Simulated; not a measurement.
```
Ce Sn O
1.0
    -4.82719    4.82719    0.00000
    -4.82719   -4.82719    0.00000
     4.82719    0.00000    6.47630
Ce Sn O
1 7 16
Direct
  0.62500 0.12500 0.25000
  0.87919 0.37919 0.75837
  0.12500 0.62500 0.25000
  0.37081 0.87081 0.74163
  0.49643 0.49643 0.99285
  0.75357 0.75357 0.50715
  0.99943 0.99943 0.99886
  0.25057 0.25057 0.50114
  0.94671 0.12500 0.25000
  0.17556 0.37264 0.74527
  0.43294 0.62500 0.25000
  0.68029 0.87736 0.75473
  0.30329 0.12500 0.25000
  0.56971 0.37264 0.74527
  0.81706 0.62500 0.25000
  0.07444 0.87736 0.75473
  0.48418 0.19085 0.96835
  0.76582 0.47250 0.53165
  0.00188 0.69653 0.00377
  0.24812 0.94276 0.49623
  0.48418 0.77750 0.96835
  0.76582 0.05915 0.53165
  0.00188 0.30724 0.00377
  0.24812 0.55347 0.49623
```

The SCF solution may not be the lowest one; Hubbard U of 5 eV on Ce f only; spin-polarised.

All numbers below come from DFT PBE+U, scalar-relativistic, plane waves, PAW.

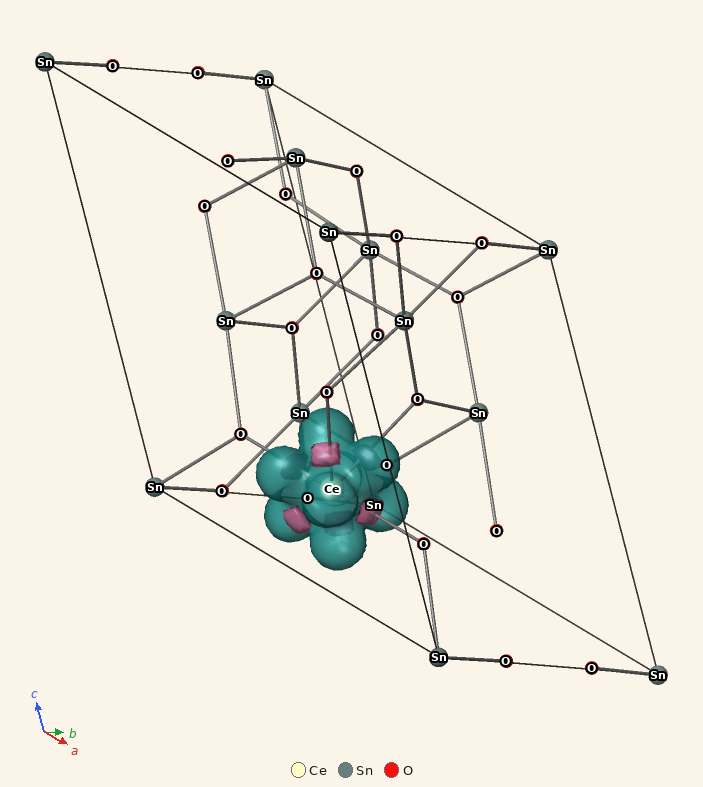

CeSn₇O₁₆ (cell charge −2, with a compensating background) (cell with a defect). Isosurfaces of the spin density (up minus down) at +0.015 (teal) and −0.015 e/Å³ (pink), seen at an oblique angle. Sticks mark near contacts.

In a PAW calculation such maps are meaningful between the atoms, not at the nuclei.

Where is the spin, and how is it ordered?

The spin density sits on Ce: +0.9 μB in one cell of 24 atoms: a single local moment. The cell of the calculation (24 atoms) carries 1.0 μB of net spin moment.

Time and hardware: the PBE+U relaxation behind this (24 atoms in its input) needed 5 min of wall time on 8 threads of Arm Neoverse V1, with a peak memory of 2.9 GiB. Command: `dft run input.yaml --threads 8 --pin off --max-ram 16384MiB --backend cpu --events-out ev --progress --plain --runs-dir out`. The host was shared, and the program was a development build.
